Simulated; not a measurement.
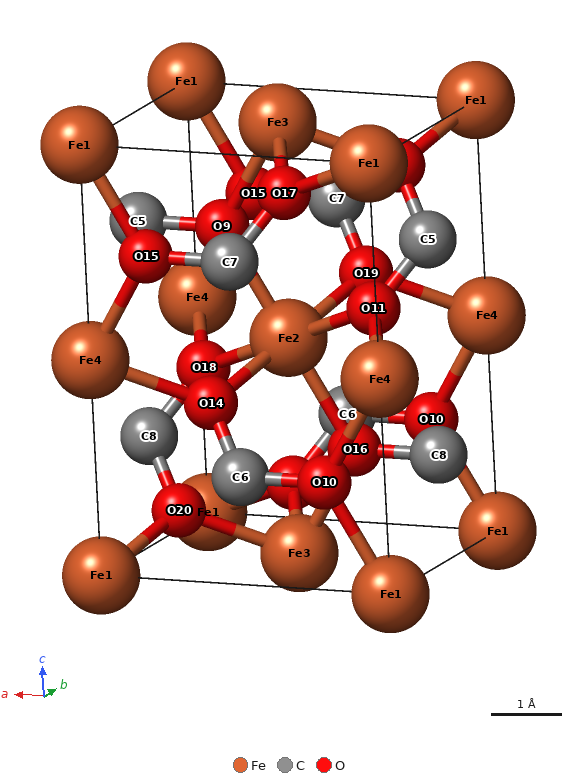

*The structure (ball-and-stick view of the reduced cell, seen slightly off an axis; atoms are numbered from 1 in the order of the input).*

Density-of-states calculation, with input and output: FeCO₃ (part 1 of 2)

FeCO₃ (20 atoms in the cell), computed with DFT with PBE, PAW plane waves, Ueff = 4.4 eV on Fe d; Ueff = 3.29 eV on O p, spin-polarised.

The structure derives from an entry of the Crystallography Open Database. Figures and captions count atoms from 1; the log counts them from 0 in places.

**Log**
```
Warning: checkpoint.read: basis.xc_grid differs: saved 1, current 2 (points along each axis for each point of the dense box; where the key is left out runs that use forces, runs that use the stress, dielectric runs by a finite field, finite-displacement phonons, runs of phonons.displacement_patterns under a GGA or a meta-GGA, phonons by method: dfpt, dielectric runs by the response, runs on support functions, runs on PAW files under a meta-GGA or a hybrid on one, runs at kind: all_electron or under a hybrid on a GGA, runs under a text's formulas of a gradient, and runs on PAW files that evaluate rPW86 or Becke's exchange or LYP's correlation can take a finer level, which can go by the root key accuracy; a number is taken as typed: the saved number, typed, holds this deck to the state's level, where the deck is accepted there); the SCF iterates at this deck's level from the saved density; a trajectory continued from that state goes on on another energy surface; basis.xc_grid: 1, typed and accepted, keeps it on the saved one
Fe: projections on atomic orbitals take those of the free atom [Ne] 3s2 3p6 3d6 4s2, of charge +0.00 (hamiltonian.pseudopotentials.projection_atoms); the dataset's partial waves leave at most 1.1e-6 of an orbital's norm unspanned inside its sphere
C: projections on atomic orbitals take those of the free atom [He] 2s2 2p2, of charge +0.00 (hamiltonian.pseudopotentials.projection_atoms); the dataset's partial waves leave at most 3.7e-9 of an orbital's norm unspanned inside its sphere
O: projections on atomic orbitals take those of the free atom [He] 2s2 2p4, of charge +0.00 (hamiltonian.pseudopotentials.projection_atoms); the dataset's partial waves leave at most 1.9e-8 of an orbital's norm unspanned inside its sphere
band count auto-derived: 104 (N_el = 152.0; filled up to band 76; 96 by the electrons, moments and atoms)
Engine: dft, x86_64-unknown-linux-gnu
Pseudopotentials: kind: paw
Pseudopotential: Fe, paw, valence charge 16, recommended cutoff 420 eV (normal), Fe.paw
Pseudopotential: C, paw, valence charge 4, recommended cutoff 420 eV (normal), C.paw
Pseudopotential: O, paw, valence charge 6, recommended cutoff 420 eV (normal), O.paw
Functional definition: PBE
  parameter kappa = 0.804
  parameter beta = 0.06672455060314922
  exchange = pbe_x(kappa = kappa, mu = beta*pi^2/3)
  correlation = pbe_c(beta = beta)
Crystal: 20 atoms, lattice volume = 140.541 Å³
Basis set: ecut = 420 eV, 2765 PW (Γ), exchange–correlation on 120×60×72 points (8 copies of the dense FFT grid, shifted against one another)
Bands: 104, of which v1, the nominal top of the filled ones, is band 76 counted from 1 (75 counted from 0)
Symmetry: 8 space group operations
Space group: R-3c (ITA 167), of the structure as read, at distance tolerance 5.2e-5 Å
k-points: 24 of 60
Non-local potential: Fe, projectors of the file, l = 0: 3, l = 1: 2, l = 2: 3, l = 3: 1
Non-local potential: C, projectors of the file, l = 0: 2, l = 1: 2, l = 2: 1
Non-local potential: O, projectors of the file, l = 0: 2, l = 1: 2, l = 2: 1
PAW form: soft (Blöchl's): semilocal exchange-correlation on the pseudo side does not see the compensation charge
PAW one-centre angular grid: Fe, 590 points (default); XC on 64 Gauss nodes
PAW one-centre angular grid: C, 110 points (default); XC on 64 Gauss nodes
PAW one-centre angular grid: O, 110 points (default); XC on 64 Gauss nodes
Initial density: read from a saved state, or passed on in memory by an earlier SCF of this step, an earlier step, the calling program or the single point that the run made first
Initial wavefunctions: pseudopotential atomic-orbital guess
Functional: x = pbe(κ = 0.804, μ = 0.2195149727645171), c = pbe(β = 0.06672455060314922)
iter 1 solved again at ethr=1.82e-4 eV; its pass at ethr=3.10e-3 eV (dr2=2.76e-1 eV) is discarded
SCF iter   1: F=—  HF=-25695.015878 eV  |F-HF|=—  |Δ(HF+E_count)|=         —  Δρ=2.79e-2 (↑2.79e-2 ↓2.79e-2)  dr2=2.76e-1  dr2_m=0.00e0  M=0.000 μB ∫|m|=0.000 μB  β_m=0.30  ethr=1.82e-4  ⟨swp⟩=2.8  Hψ=12130  notcnv=0
preconditioner: auto → Resta (q_TF=auto, 2.764 Å⁻¹)  ε∞=4.7  [insulator: Δε(μ)=2.761 eV  Ē_g=17.721 eV  σ=0.226 eV  W_gap=1.00  n_scr=44 (ndim 8)  ℏωp=34.3 eV  f_vac=0.008  D(μ)=0.00/eV (n_scr^D=0)  ε∞_Penn≈4.7]
spin=Collinear: Resta preconditioning applied to the charge; magnetization (m = ρ↑ − ρ↓) channel mixes plain (no charge-response kernel on spin).
SCF iter   2: F=—  HF=-25696.134720 eV  |F-HF|=—  |Δ(HF+E_count)|=    1.12e0  S|Δr|=    0.00e0  Δρ=1.98e-2 (↑1.98e-2 ↓1.98e-2)  dr2=1.35e-1  dr2_m=0.00e0  M=0.000 μB ∫|m|=0.000 μB  β_m=0.64  ethr=1.82e-4  ⟨swp⟩=1.0  Hψ=2496  notcnv=0
SCF iter   3: F=—  HF=-25697.675742 eV  |F-HF|=—  |Δ(HF+E_count)|=    1.54e0  S|Δr|=    0.00e0  Δρ=1.36e-3 (↑1.36e-3 ↓1.36e-3)  dr2=2.78e-3  dr2_m=0.00e0  M=0.000 μB ∫|m|=0.000 μB  β_m=0.60  ethr=8.85e-5  ⟨swp⟩=2.0  Hψ=4582  notcnv=0
SCF iter   4: F=—  HF=-25697.682881 eV  |F-HF|=—  |Δ(HF+E_count)|=   7.14e-3  S|Δr|=    0.00e0  Δρ=5.03e-4 (↑5.03e-4 ↓5.03e-4)  dr2=7.56e-4  dr2_m=0.00e0  M=0.000 μB ∫|m|=0.000 μB  β_m=0.62  ethr=1.83e-6  ⟨swp⟩=2.0  Hψ=4224  notcnv=0
SCF iter   5: F=—  HF=-25697.683188 eV  |F-HF|=—  |Δ(HF+E_count)|=   3.07e-4  S|Δr|=    0.00e0  Δρ=1.64e-4 (↑1.64e-4 ↓1.64e-4)  dr2=6.87e-5  dr2_m=0.00e0  M=0.000 μB ∫|m|=0.000 μB  β_m=0.70  ethr=4.97e-7  ⟨swp⟩=2.9  Hψ=4119  notcnv=0
SCF iter   6: F=—  HF=-25697.683286 eV  |F-HF|=—  |Δ(HF+E_count)|=   9.76e-5  S|Δr|=    0.00e0  Δρ=3.82e-5 (↑3.82e-5 ↓3.82e-5)  dr2=5.80e-6  dr2_m=0.00e0  M=0.000 μB ∫|m|=0.000 μB  β_m=0.82  ethr=4.52e-8  ⟨swp⟩=2.0  Hψ=3597  notcnv=0
SCF iter   7: F=—  HF=-25697.683291 eV  |F-HF|=—  |Δ(HF+E_count)|=   5.19e-6  S|Δr|=    0.00e0  Δρ=1.94e-5 (↑1.94e-5 ↓1.94e-5)  dr2=1.34e-6  dr2_m=0.00e0  M=0.000 μB ∫|m|=0.000 μB  β_m=0.91  ethr=3.81e-9  ⟨swp⟩=2.0  Hψ=4320  notcnv=0
iter 8 met the thresholds in force, and the SCF goes on: an eigenvalue changes by 0.25 meV, over its tolerance of 0.07 meV (output.eigenvalues, Limitations)
SCF iter   8: F=-25697.683291 eV  HF=-25697.683291 eV  |F-HF|=1.07e-8  |Δ(HF+E_count)|=   3.08e-7  S|Δr|=    0.00e0  Δρ=4.09e-6 (↑4.09e-6 ↓4.09e-6)  dr2=5.28e-8  dr2_m=0.00e0  M=0.000 μB ∫|m|=0.000 μB  β_m=0.95  ethr=6.58e-11  ⟨swp⟩=9.8  Hψ=16655  notcnv=0
SCF iter   9: F=-25697.683291 eV  HF=-25697.683291 eV  |F-HF|=2.41e-9  |Δ(HF+E_count)|=   4.11e-8  S|Δr|=    0.00e0  Δρ=1.45e-6 (↑1.45e-6 ↓1.45e-6)  dr2=3.68e-9  dr2_m=0.00e0  M=0.000 μB ∫|m|=0.000 μB  ethr=3.47e-11  ⟨swp⟩=5.2  Hψ=12760  notcnv=0
SCF 1 converged in 9 iterations: F = -25697.683291 eV  dr2 = 3.68e-9
  greatest PAW one-centre occupation: 1.001 electrons in one spin orbital (limit 2), on the Fe atom at site 3 (counted from 0), in its partial waves of l = 1
```

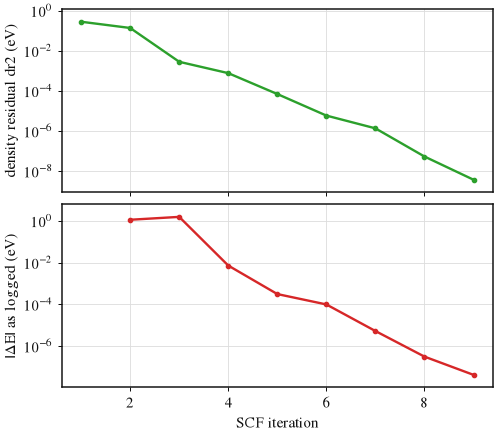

*Convergence of the self-consistent field: density residual dr2 and size of the energy change against the SCF iteration.*

The residual falls at every step.

```
this state was not tested for a lower state beside it, because cold or Methfessel-Paxton smearing, or corrected tetrahedra, fill the levels in a way that the test cannot read (fill_not_monotonic; see scf.lower_state_search)
SCF converged after 9 iterations
an eigenvalue changed by more than its tolerance at an iteration that met the thresholds in force, so the SCF went on 1 time: the last check found none over its tolerance
Magnetization: 0.0000 μB (76.0000 up, 76.0000 down)
Absolute magnetization: 0.0000 μB (∫|ρ↑−ρ↓|)
Spin contamination: 0.0000 ħ² per cell (⟨S²⟩ above its minimum at these occupations)
Per-site moments (μB) at R_I (Å): [(0.0, 0.7788839711741113), (0.0, 0.7788839711741115), (0.0, 0.7788839711741116), (0.0, 0.7788839711741116), (0.0, 0.5246545001740727), (0.0, 0.5246545001740728), (0.0, 0.5246545001740728), (0.0, 0.5246545001740729), (0.0, 0.524654566145325), (0.0, 0.5246545661453249), (0.0, 0.5246545001740727), (0.0, 0.5246545001740728), (0.0, 0.5246545001740728), (0.0, 0.5246545001740728), (0.0, 0.5246545661453249), (0.0, 0.5246545661453249), (0.0, 0.5246545001740728), (0.0, 0.5246545001740729), (0.0, 0.5246545001740728), (0.0, 0.5246545001740729)]
Free energy (F): -25697.683291 eV
Harris-Foulkes:  -25697.683291 eV  (|F-HF|=2.41e-9)
Internal energy: -25697.683291 eV  (E = F + TS)
E sigma→0 (E₀):  -25697.683291 eV
Fermi energy:    14.309334 eV
Step filling:    the computed levels leave a gap of 2.7007 eV = 11.9 smearing widths at the electron count; against every level under it full and every level over it empty, smearing changes F+E_penalty+E_count by -9.13e-18 meV and its σ→0 estimate by -1.85e-15 meV
--- Per-component energies (eV) ---
  E_band       = -999.239698
  E_kinetic    = 3934.625316
  E_local      = -13597.253222  (includes V_loc(G=0)·N_el)
  E_nonlocal   = 1588.934978
  E_hartree    = 5413.054091
  E_xc         = -1550.077337
  E_vxc        = -1978.039712  (∫ρ·V_xc dr)
  E_hubbard    = 22.977904  (on-site DFT+U / exact-exchange correction)
  E_vhub       = -109.034958  (the Hubbard potential's part of the band-sum identity)
  E_paw        = -7775.951752  (= ΣΔE_a)
  E_vpaw       = -1664.615637  (= ΣTr[D̂ρ^β])
  E_aug_tail   = 0.034035  (compensation charges beyond the density's cutoff)
  E_ewald      = -13734.027303
  E_smearing   = 0.000000  (= −TS)
  E_closure    = -0.000000  (closes the sum)
  Σ components = -25697.683291   (vs F -25697.683291, Δ=0.00e0)
--- Forces (eV/Å), atoms counted from 1 ---
  atom   1  Fe     0.00000000     0.00000000     0.00000000
  atom   2  Fe    -0.00000000     0.00000000    -0.00000000
  atom   3  Fe    -0.00000000     0.00000000     0.00000000
  atom   4  Fe    -0.00000000     0.00000000     0.00000000
  atom   5  C     -0.00004886    -0.00000000     0.00000000
  atom   6  C     -0.00004886    -0.00000000     0.00000000
  atom   7  C      0.00004886     0.00000000    -0.00000000
  atom   8  C      0.00004886     0.00000000    -0.00000000
  atom   9  O     -0.82224774    -0.00000000     0.00000000
  atom  10  O     -0.82224774    -0.00000000     0.00000000
  atom  11  O      0.41120586    -0.71220815     0.00007196
  atom  12  O      0.41120586    -0.71220815     0.00007196
  atom  13  O      0.41120586     0.71220815    -0.00007196
  atom  14  O      0.41120586     0.71220815    -0.00007196
  atom  15  O      0.82224774     0.00000000    -0.00000000
  atom  16  O      0.82224774     0.00000000    -0.00000000
  atom  17  O     -0.41120586     0.71220815    -0.00007196
  atom  18  O     -0.41120586     0.71220815    -0.00007196
  atom  19  O     -0.41120586    -0.71220815     0.00007196
  atom  20  O     -0.41120586    -0.71220815     0.00007196
  max |Σ_I F_I| component: 3.33e-16 eV/Å
--- Stress (GPa, compression-positive) ---
       47.254631       0.000000      -0.000000
        0.000000      47.260149       0.000478
       -0.000000       0.000488      52.876377
  P = ⅓ Tr σ = 49.1304 GPa (491.304 kbar)
--- Band table (eV; the first three rows and the last of 48) ---
  k-point 0 ↑: bands = ["-72.3105", "-72.3083", "-72.3030", "-72.2970", "-38.4588", "-38.4583", "-38.4581", "-38.4545", "-38.4530", "-38.4444", "-38.4442", "-38.4436", "-38.4298", "-38.4230", "-38.4174", "-38.4145", "-11.9579", "-11.3343", "-10.8550", "-10.5214", "-8.3719", "-8.1068", "-8.0002", "-7.9696", "-7.7574", "-7.4648", "-7.4550", "-7.4008", "1.7500", "1.7558", "1.9043", "2.1620", "2.6770", "2.8709", "3.1799", "3.2456", "3.3052", "3.3141", "3.3971", "3.5730", "4.2383", "4.5394", "5.0557", "6.1811", "6.5064", "6.5090", "7.0284", "7.1599", "7.1636", "7.2454", "7.3669", "7.5430", "7.6941", "7.6986", "7.8140", "8.2011", "8.2208", "8.6936", "8.9052", "9.0277", "9.0839", "9.3253", "9.9160", "9.9304", "11.3278", "11.6906", "11.7224", "11.7585", "11.9110", "11.9387", "11.9404", "12.1055", "12.1727", "12.3565", "12.7490", "12.7667", "15.8184", "15.8723", "17.0270", "17.1066", "17.1474", "17.2366", "17.3990", "17.5545", "17.7035", "17.8190", "17.9070", "19.0783", "20.2548", "21.8351", "23.4009", "23.9120", "24.1311", "24.6531", "25.3064", "25.5606", "25.8320", "26.2507", "26.2534", "27.3991", "27.5781", "27.7507", "27.7776", "28.0378"]
```

Cost: the run behind this (20 atoms in its input) took 43 s on 4 threads (processor not recorded). The program was a development build.
